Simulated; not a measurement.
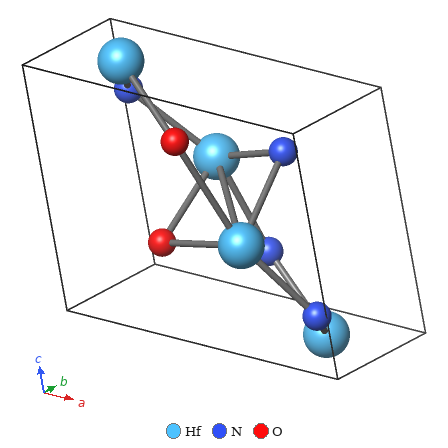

System: Hf₂N₂O, space group Cc (No. 9). The picture shows the cell.

Structure:
```xyz
10
Lattice="4.6570 -2.7476 0.0029 4.6570 2.7476 0.0029 -3.1954 0.0000 4.8473" Properties=species:S:1:pos:R:3 pbc="T T T"
Hf    2.3828   -1.4728    2.0722
Hf    5.4591   -1.3149    0.3468
Hf    0.7851    1.4728    4.4959
Hf    3.8614    1.3149    2.7704
N     2.2587    2.4961    3.5675
N     3.8565   -2.4961    1.1438
N     5.2037    0.5507    1.2304
N     3.6060   -0.5507    3.6541
O     2.3884    0.5234    1.2805
O     0.7907   -0.5234    3.7042
```

How it was computed, with an electronic-structure code: all atoms of one element of a crystal moved along a line, all else fixed, by plane-wave density functional theory with PAW datasets, free energies less that of the undisturbed cell; scalar-relativistic. Level: PBEsol, no spin polarisation.

wave cutoff 420 eV; k mesh 6×6×6; occupations Gaussian; smearing width 0.05 eV; k shift (0, 0, 0) (mesh steps); start relaxed; moved element O; direction (−0.7722, 0.4426, −0.456) (Cartesian unit vector).

Describe the result: the energy change and force along the direction (sum over moved atoms) against displacement. The displacement takes the values −0.500, −0.250, 0.000, 0.125, 0.375, 0.500 Å.

The energy rises on both sides of the starting structure, which is therefore the lowest of these points. The energy change is 3.15 eV/cell at displacement −0.500 Å and 4.79 eV/cell at 0.500 Å; the lowest computed point is at displacement 0.000 Å (0.00 eV/cell), and no other minimum shows among the points. The force along the direction (sum over moved atoms) falls from 14.8 eV/Å at displacement −0.500 Å to −26.3 eV/Å at 0.500 Å, and changes sign near 0.00 Å.

| displacement (Å) | energy change (eV/cell) | force along the direction (sum over moved atoms) (eV/Å) |
| --- | --- | --- |
| −0.500 | 3.15 | 14.8 |
| −0.250 | 0.70 | 5.8 |
| 0.000 | 0.00 | 0.0 |
| 0.125 | 0.19 | −3.3 |
| 0.375 | 2.27 | −15.0 |
| 0.500 | 4.79 | −26.3 |

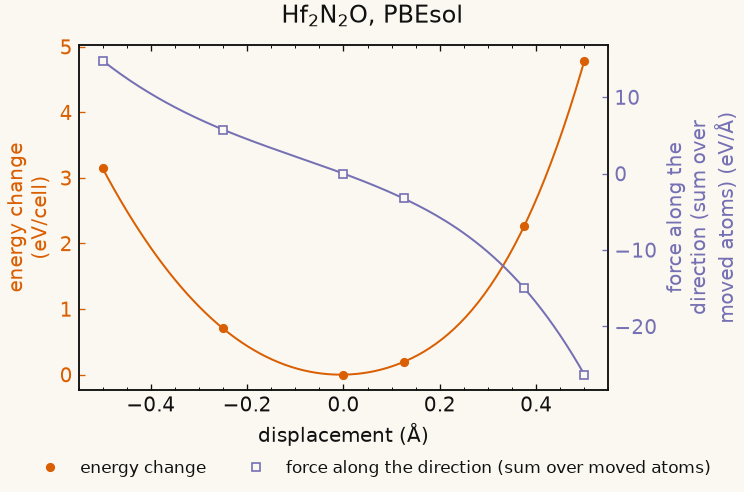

Note: atoms far too close at some points of the scan.

Timing: 6 of the runs behind this (PBEsol single point; inputs of 10 atoms) took 23 to 50 s of wall time each (median 35 s), on 2 threads of Intel Xeon 6975P-C (Granite Rapids). Launch command: `dft run input.yaml --threads 2 --pin off --max-ram 5120MiB --backend cpu --events-out ev --progress --plain --runs-dir out`. The hosts were shared, and the program was a development build.
